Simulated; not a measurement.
## Geometry relaxation, with input and output: W15S28 (charge +2) (part 1 of 4)

W15S28 (defect cell, 43 atoms in the cell, total charge +2), computed with DFT PBE+D3(BJ), scalar-relativistic, plane waves, PAW, no spin polarisation.

The structure derives from a Materials Project entry. It belongs to a series of runs on one base structure; here: W interstitial, charge +2, atoms relaxed at the host's cell.

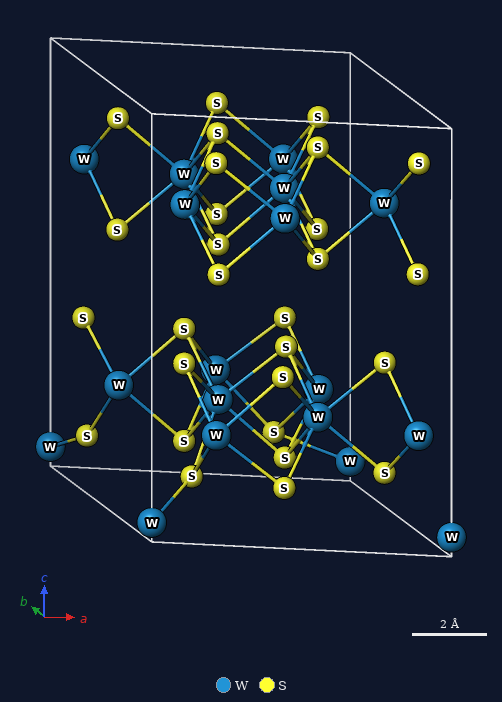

**Figure 1.** The starting structure (ball-and-stick view of the cell of the calculation, seen slightly off an axis). An atom can appear more than once, as a periodic image.

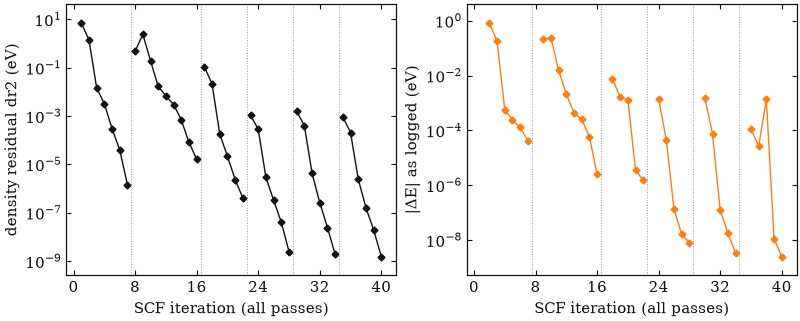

**Figure 2.** Convergence of the self-consistent field: density residual dr2 and size of the energy change against the SCF iteration. The dotted lines part the SCF passes of the relaxation: geometry steps, rejected trials and re-solves on a re-selected basis. The 6 passes take 6 to 9 iterations each, 40 in all.

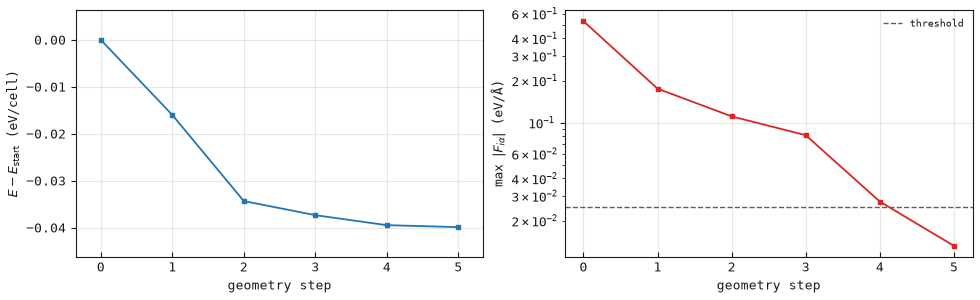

**Figure 3.** Progress of the relaxation, step by step (the first geometry is step 0 here and step 1 in the log).

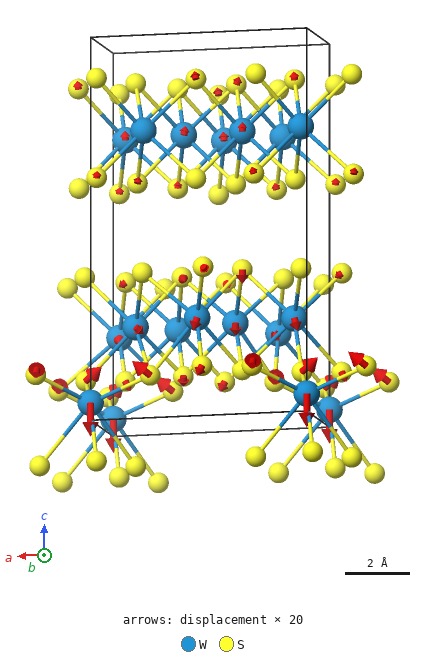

**Figure 4.** The starting structure with the displacements as red arrows, magnified 20 times (ball-and-stick view of the cell of the calculation, with bonded neighbours outside it, seen at an oblique angle). The atom that moves furthest is W43 (0.054 Å). Largest moves by element: W 0.054 Å, S 0.038 Å. The cell doesn't change. Among the contacts that change: S37–W43 2.633 → 2.590 Å, W11–S18 2.509 → 2.469 Å, W10–S17 2.400 → 2.381 Å, W11–S17 2.600 → 2.587 Å. Among the angles that change: S17–W43–S37 153.4° → 156.1°, W13–S21–W43 152.7° → 155.5°, S17–W43–S18 107.6° → 105.4°. Over 5 geometry steps the energy falls by 39.9 meV per cell of the calculation. The largest force component goes from 0.53 to 0.013 eV/Å. (Atoms are counted from 1 in the order of the input.)

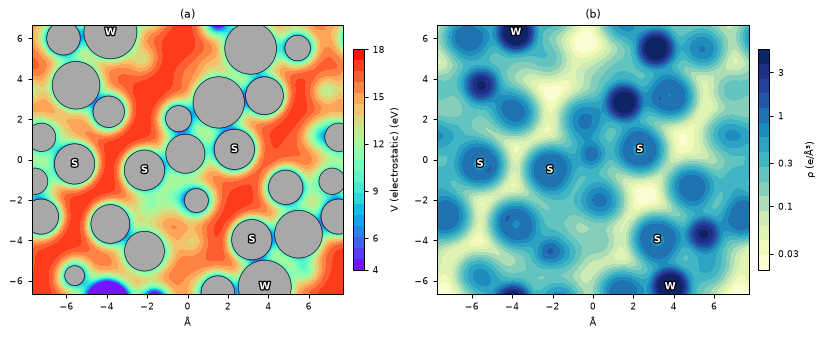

**Figure 5.** (a) electrostatic potential energy of an electron; (b) valence charge density (pseudo) on the (111) plane of the calculation cell. Grey discs, where drawn, cover atomic cores. The section cuts through W and S sites. W–S (2.41 Å): ρ is about 0.62 e/Å³ halfway. Away from the nuclei the density in this plane falls to 0.02 e/Å³ at its lowest. Outside the cores the potential energy rises away from the atoms and is highest about 2.0 Å from the nearest atoms; outside the discs it spans about 12 eV, and its zero is arbitrary. The fields are those of the smooth PAW valence density.

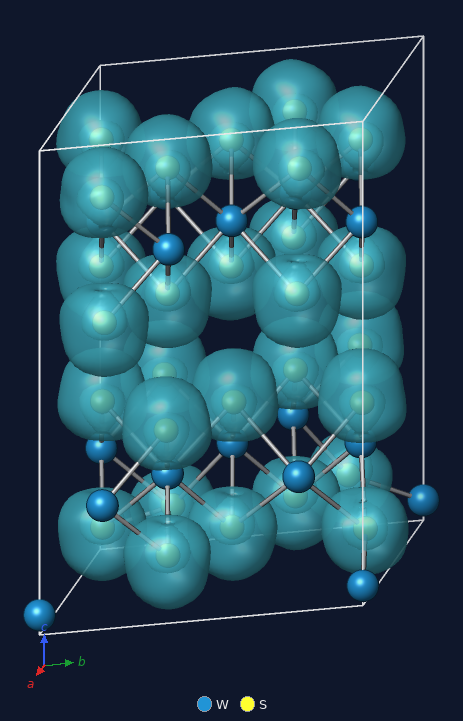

**Figure 6.** Isosurface of the ELF at 0.7 (cyan), seen slightly off an axis. Only the valence region is drawn (cores and ρ < 0.01 e/Å³ removed). Sticks mark near contacts. The outline is the calculation cell. Along the contacts the grid gives the following. W–S (2.26 Å): the ELF is about 0.40 at the midpoint. W–S (2.38 Å): the ELF is about 0.40 at the midpoint.

These pictures come from the run below.

## The input
```yaml
crystal:
  lattice:
    - [-1.5770488198, -8.1945860457, 0.0]
    - [7.885244099, 2.7315286819, 0.0]
    - [0.0, 0.0, 12.1424799523]
  atoms:
    - { symbol: W, position: [0.4768422881, 0.0958919924, 0.7552554784] }
    - { symbol: W, position: [0.6190497043, 0.5231577119, 0.7552554784] }
    - { symbol: W, position: [0.1913309125, 0.2393622413, 0.752509898] }
    - { symbol: W, position: [0.7606377587, 0.9519686712, 0.752509898] }
    - { symbol: W, position: [0.3333333333, 0.6666666667, 0.7527805333] }
    - { symbol: W, position: [0.9041080076, 0.3809502957, 0.7552554784] }
    - { symbol: W, position: [0.0480313288, 0.8086690875, 0.752509898] }
    - { symbol: W, position: [0.6666666667, 0.3333333333, 0.2553381717] }
    - { symbol: W, position: [0.8160966644, 0.7684511738, 0.2484087929] }
    - { symbol: W, position: [0.3847794401, 0.4824787162, 0.2604488052] }
    - { symbol: W, position: [0.9523545094, 0.1839033356, 0.2484087929] }
    - { symbol: W, position: [0.5175212838, 0.902300724, 0.2604488052] }
    - { symbol: W, position: [0.097699276, 0.6152205599, 0.2604488052] }
    - { symbol: W, position: [0.2315488262, 0.0476454906, 0.2484087929] }
    - { symbol: S, position: [0.4745640239, 0.0955903602, 0.1255552716] }
    - { symbol: S, position: [0.6210263363, 0.5254359761, 0.1255552716] }
    - { symbol: S, position: [0.224761914, 0.2708835394, 0.1127054637] }
    - { symbol: S, position: [0.7291164606, 0.9538783746, 0.1127054637] }
    - { symbol: S, position: [0.3333333333, 0.6666666667, 0.1294134413] }
    - { symbol: S, position: [0.9044096398, 0.3789736637, 0.1255552716] }
    - { symbol: S, position: [0.0461216254, 0.775238086, 0.1127054637] }
    - { symbol: S, position: [0.6666666667, 0.3333333333, 0.6251820557] }
    - { symbol: S, position: [0.8087513645, 0.7604997171, 0.6241307111] }
    - { symbol: S, position: [0.3835981552, 0.4771930335, 0.6234821837] }
    - { symbol: S, position: [0.9517483527, 0.1912486355, 0.6241307111] }
    - { symbol: S, position: [0.5228069665, 0.9064051217, 0.6234821837] }
    - { symbol: S, position: [0.0935948783, 0.6164018448, 0.6234821837] }
    - { symbol: S, position: [0.2395002829, 0.0482516473, 0.6241307111] }
    - { symbol: S, position: [0.4697291825, 0.09677795, 0.3839252511] }
    - { symbol: S, position: [0.6270487674, 0.5302708175, 0.3839252511] }
    - { symbol: S, position: [0.187466224, 0.2342270572, 0.3815798137] }
    - { symbol: S, position: [0.7657729428, 0.9532391668, 0.3815798137] }
    - { symbol: S, position: [0.3333333333, 0.6666666667, 0.3914058927] }
    - { symbol: S, position: [0.90322205, 0.3729512326, 0.3839252511] }
    - { symbol: S, position: [0.0467608332, 0.812533776, 0.3815798137] }
    - { symbol: S, position: [0.6666666667, 0.3333333333, 0.8854646166] }
    - { symbol: S, position: [0.8157110001, 0.7692304177, 0.884414007] }
    - { symbol: S, position: [0.3808205533, 0.477247445, 0.8833719789] }
    - { symbol: S, position: [0.9535194176, 0.1842889999, 0.884414007] }
    - { symbol: S, position: [0.522752555, 0.9035731083, 0.8833719789] }
    - { symbol: S, position: [0.0964268917, 0.6191794467, 0.8833719789] }
    - { symbol: S, position: [0.2307695823, 0.0464805824, 0.884414007] }
    - { symbol: W, position: [0.0, 0.0, 0.045360015] }
  host:
    lattice:
      - [3.1540976396, 0.0, 0.0]
      - [-1.5770488198, 2.7315286819, 0.0]
      - [0.0, 0.0, 12.1424799523]
    atoms:
      - { symbol: W, position: [0.3333333333, 0.6666666667, 0.7500135161] }
      - { symbol: W, position: [0.6666666667, 0.3333333333, 0.2499864839] }
      - { symbol: S, position: [0.3333333333, 0.6666666667, 0.1203027779] }
      - { symbol: S, position: [0.6666666667, 0.3333333333, 0.6203295902] }
      - { symbol: S, position: [0.3333333333, 0.6666666667, 0.3796704098] }
      - { symbol: S, position: [0.6666666667, 0.3333333333, 0.8796972221] }
total_charge: 2
basis:
  ecutwfc: 420
  xc_grid: 2
kpoints:
  mp_grid: { grid: [2, 2, 2], shift: [0.0, 0.0, 0.0] }
hamiltonian:
  xc: pbe
  dispersion: d3bj
scf:
  occupations: { method: gaussian, width: 0.01 }
output:
  forces: true
  stress: false
  eigenvalues: true
  charged_corrections:
    defect_position: [0.0, 0.0, 0.19230769]
    epsilon: [[14.173, 0.0, 0.0], [0.0, 14.173, 0.0], [0.0, 0.0, 6.6586]]
  write_density: true
  write_potential: true
  elf: true
  volumetric_format: npy
relax:
  adjacent_minimum: "off"
  f_tol: 0.025
  max_steps: 45
```

Run as:
```bash
dft run input.yaml --threads 4 --pin off --max-ram 10240MiB --backend cpu --events-out ev --progress --plain --runs-dir out
```

## Log
```
Engine: dft, x86_64-unknown-linux-gnu
Pseudopotentials: kind: paw
Pseudopotential: W, paw, valence charge 14, recommended cutoff 420 eV (normal), W.paw
Pseudopotential: S, paw, valence charge 6, recommended cutoff 420 eV (normal), S.paw
Functional definition: PBE
  parameter kappa = 0.804
  parameter beta = 0.06672455060314922
  exchange = pbe_x(kappa = kappa, mu = beta*pi^2/3)
  correlation = pbe_c(beta = beta)
Crystal: 43 atoms, lattice volume = 732.295 Å³
Basis set: ecut = 420 eV, 14321 PW (Γ), exchange–correlation on 120×120×180 points (8 copies of the dense FFT grid, shifted against one another)
Bands: 231, of which v1, the nominal top of the filled ones, is band 188 counted from 1 (187 counted from 0)
Symmetry: 3 space group operations
Space group: P3 (ITA 143), of the structure as read, at distance tolerance 9.0e-5 Å
k-points: 4 of 8
Non-local potential: W, projectors of the file, l = 0: 3, l = 1: 2, l = 2: 2, l = 3: 1
Non-local potential: S, projectors of the file, l = 0: 2, l = 1: 2, l = 2: 2
PAW form: soft (Blöchl's): semilocal exchange-correlation on the pseudo side does not see the compensation charge
PAW one-centre angular grid: W, 590 points (default); XC on 64 Gauss nodes
PAW one-centre angular grid: S, 110 points (default); XC on 64 Gauss nodes
Initial density: superposition of atomic densities (neutral atoms scaled as one to the charged cell's electrons: chi_scale 0, normalization atom), corrected by the library's trained network
Initial wavefunctions: pseudopotential atomic-orbital guess
Functional: x = pbe(κ = 0.804, μ = 0.2195149727645171), c = pbe(β = 0.06672455060314922)
SCF iter   1: F=—  HF=-181103.532701 eV  |F-HF|=—  |Δ(HF+E_count)|=         —  Δρ=1.75e-2  dr2=7.25e0  ethr=1.77e-3  ⟨swp⟩=6.2  Hψ=3640  notcnv=0  defer=46
preconditioner: auto → Resta (q_TF=auto, 2.441 Å⁻¹)  ε∞=8.3  [insulator: Δε(μ)=0.042 eV  Ē_g=8.142 eV  σ=0.010 eV  W_gap=1.00  n_scr=182 (ndim 8)  ℏωp=22.0 eV  f_vac=0.009  D(μ)=0.45/eV (n_scr^D=0)  ε∞_Penn≈8.3]
SCF iter   2: F=—  HF=-181102.688955 eV  |F-HF|=—  |Δ(HF+E_count)|=   8.44e-1  Δρ=7.67e-3  dr2=1.42e0  ethr=1.77e-3  ⟨swp⟩=2.0  Hψ=1087  notcnv=0  defer=148
SCF iter   3: F=—  HF=-181102.511549 eV  |F-HF|=—  |Δ(HF+E_count)|=   1.77e-1  Δρ=1.31e-3  dr2=1.48e-2  ethr=3.77e-4  ⟨swp⟩=3.0  Hψ=1167  notcnv=0  defer=148
SCF iter   4: F=—  HF=-181102.510980 eV  |F-HF|=—  |Δ(HF+E_count)|=   5.69e-4  Δρ=7.08e-4  dr2=3.23e-3  ethr=3.93e-6  ⟨swp⟩=2.0  Hψ=1644  notcnv=0  defer=148
SCF iter   5: F=—  HF=-181102.510737 eV  |F-HF|=—  |Δ(HF+E_count)|=   2.43e-4  Δρ=1.71e-4  dr2=3.05e-4  ethr=8.59e-7  ⟨swp⟩=2.0  Hψ=1473  notcnv=0  defer=148
SCF iter   6: F=—  HF=-181102.510865 eV  |F-HF|=—  |Δ(HF+E_count)|=   1.28e-4  Δρ=5.89e-5  dr2=4.00e-5  ethr=8.10e-8  ⟨swp⟩=2.0  Hψ=1174  notcnv=0  defer=148
SCF iter   7: F=-181102.510909 eV  HF=-181102.510906 eV  |F-HF|=2.25e-6  |Δ(HF+E_count)|=   4.17e-5  Δρ=1.21e-5  dr2=1.46e-6  ethr=4.16e-9  ⟨swp⟩=18.2  Hψ=9868  notcnv=0
SCF 1 converged in 7 iterations: F = -181102.510909 eV  dr2 = 1.46e-6
  greatest PAW one-centre occupation: 1.000 electrons in one spin orbital (limit 2), on the W atom at site 7 (counted from 0), in its partial waves of l = 0
relax step   1: F+E_penalty+E_count = -181102.51090865 eV  Δ(F+E_penalty+E_count) = +0.000e0 eV  max|allowed force component| = 5.313e-1 eV/Å  Δτ_max = 0.0000 Å  (7 SCF iters, dr2 threshold 1.56e-5 eV, accepted)
Initial density: handed on by an earlier stage of this run
Initial wavefunctions: those handed on with the density
iter 1 solved again at ethr=1.25e-4 eV; its pass at ethr=3.10e-3 eV (dr2=4.70e-1 eV) is discarded
SCF iter   1: F=—  HF=-181102.571032 eV  |F-HF|=—  |Δ(HF+E_count)|=         —  Δρ=4.97e-3  dr2=4.74e-1  ethr=1.25e-4  ⟨swp⟩=1.5  Hψ=2611  notcnv=0  defer=145
preconditioner: auto → LDOS  [insulator: Δε(μ)=0.034 eV  Ē_g=8.304 eV  σ=0.010 eV  W_gap=0.98  n_scr=182 (ndim 8)  ℏωp=22.0 eV  f_vac=0.010  D(μ)=2.10/eV (n_scr^D=2)  ε∞_Penn≈8.0  β→1.0]
SCF iter   2: F=—  HF=-181102.786192 eV  |F-HF|=—  |Δ(HF+E_count)|=   2.15e-1  Δρ=5.86e-3  dr2=2.44e0  ethr=1.25e-4  ⟨swp⟩=4.5  Hψ=1386  notcnv=0  defer=145  recentre
SCF iter   3: F=—  HF=-181102.545238 eV  |F-HF|=—  |Δ(HF+E_count)|=   2.41e-1  Δρ=2.76e-3  dr2=1.96e-1  ethr=1.25e-4  ⟨swp⟩=3.8  Hψ=1334  notcnv=0  defer=145
SCF iter   4: F=—  HF=-181102.529778 eV  |F-HF|=—  |Δ(HF+E_count)|=   1.55e-2  Δρ=8.70e-4  dr2=1.69e-2  ethr=5.22e-5  ⟨swp⟩=2.0  Hψ=1092  notcnv=0  defer=145
SCF iter   5: F=—  HF=-181102.527659 eV  |F-HF|=—  |Δ(HF+E_count)|=   2.12e-3  Δρ=5.42e-4  dr2=6.79e-3  ethr=4.49e-6  ⟨swp⟩=2.0  Hψ=1173  notcnv=0  defer=145
SCF iter   6: F=—  HF=-181102.527228 eV  |F-HF|=—  |Δ(HF+E_count)|=   4.31e-4  Δρ=3.83e-4  dr2=3.02e-3  ethr=1.81e-6  ⟨swp⟩=2.0  Hψ=1090  notcnv=0  defer=145
SCF iter   7: F=—  HF=-181102.526975 eV  |F-HF|=—  |Δ(HF+E_count)|=   2.53e-4  Δρ=2.29e-4  dr2=6.99e-4  ethr=8.03e-7  ⟨swp⟩=2.0  Hψ=972  notcnv=0  defer=145
SCF iter   8: F=—  HF=-181102.526915 eV  |F-HF|=—  |Δ(HF+E_count)|=   5.99e-5  Δρ=9.25e-5  dr2=8.28e-5  ethr=1.86e-7  ⟨swp⟩=2.0  Hψ=1038  notcnv=0  defer=145
SCF iter   9: F=-181102.526900 eV  HF=-181102.526912 eV  |F-HF|=1.28e-5  |Δ(HF+E_count)|=   2.55e-6  Δρ=3.55e-5  dr2=1.65e-5  ethr=4.69e-9  ⟨swp⟩=16.8  Hψ=8759  notcnv=0
SCF 2 converged in 9 iterations: F = -181102.526900 eV  dr2 = 1.65e-5
relax step   2: F+E_penalty+E_count = -181102.52689964 eV  Δ(F+E_penalty+E_count) = -1.599e-2 eV  max|allowed force component| = 1.751e-1 eV/Å  Δτ_max = 0.0550 Å  (9 SCF iters, dr2 threshold 1.76e-5 eV, accepted)
```

A run of the PBE+D3(BJ) relaxation behind this (43 atoms in its input) took 3.3 min (wall time) on 4 threads of Arm Neoverse N1, with a peak memory of 3.1 GiB. The machine was shared with other jobs. The program was a development build.
